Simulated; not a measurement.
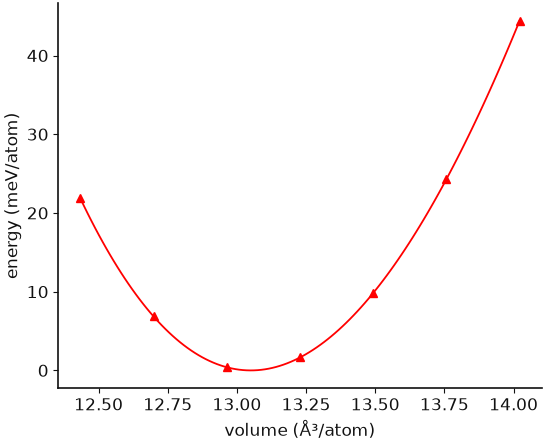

The figure shows the energy against volume for ZrC, space group Fm-3m (No. 225).

The given structure:
```xyz
2
Lattice="0.0000 2.3650 2.3650 2.3650 0.0000 2.3650 2.3650 2.3650 0.0000" Properties=species:S:1:pos:R:3 pbc="T T T"
Zr    2.3650    2.3650    2.3650
C     0.0000    0.0000    0.0000
```

Calculation: plane-wave DFT, no spin polarisation; energies at scaled volumes of the given cell, shape and fractions fixed, counted from the fit's minimum, third-order Birch-Murnaghan fit. Level: PBE.

k mesh 10×10×10; occupations Fermi–Dirac; smearing width 0.05 eV; potentials built-in PAW; wave cutoff 420 eV; density cutoff 1680 eV.

This calculation gives: equilibrium volume 13.05 Å³/atom and bulk modulus 222 GPa.

Now the level changes from PBE to LDA. How do these quantities change?

The equilibrium volume falls from 13.05 to 12.50 Å³/atom (−4.2 %) and the bulk modulus rises from 222 to 247 GPa (+11 %). As usual, the local density approximation binds more tightly than this gradient-corrected functional.

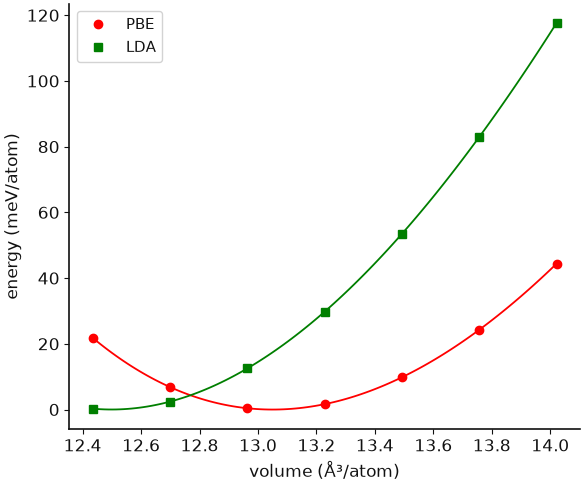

The two results together.

V0 and the bulk modulus come from third-order Birch–Murnaghan fits.

Wall-clock times with 2 atoms in the input: PBE single point (7 runs), 0.53 to 0.99 s each; LDA single point (7 runs), 0.54 to 1 s each; LDA equation of state, 4.5 s; PBE equation of state, 4.5 s. They ran on 2 threads of Arm Neoverse V2. Each time covers all that its run computed. The hosts were shared, so the times are rough. The program was a development build.
